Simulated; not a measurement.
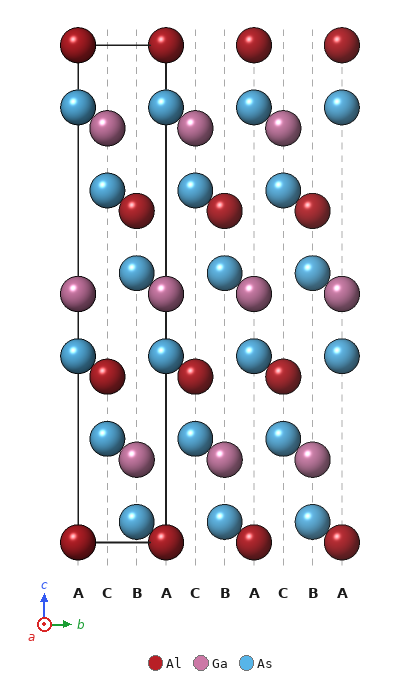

Projection along an edge of the hexagonal mesh, stacking direction c upwards. The dashed lines mark the three columns A (0, 0), B (1/3, 2/3) and C (2/3, 1/3). The sequence starts with the first layer at or above the cell's origin.

System AlGaAs₂ (space group R3m, No. 160); source of the atomic positions: the input geometry of an electronic-structure calculation (not necessarily at equilibrium).

### Read off the stacking sequence over one period.

Al(A) – As(B) – Ga(B) – As(C) – Al(C) – As(A) – Ga(A) – As(B) – Al(B) – As(C) – Ga(C) – As(A) (twelve layers in 19.64 Å).

### How are the As layers alone stacked?

As layers alone: BCABCA, the cubic close-packed type.

### Which positions between or in the As layers do the other atoms fill?

Ga: three tetrahedral sites; Al: three tetrahedral sites, counted in one hexagonal cell.

The PBE single point behind this (4 atoms in its input) needed 7.4 s (wall time) on one thread (processor not recorded). The program was a development build.
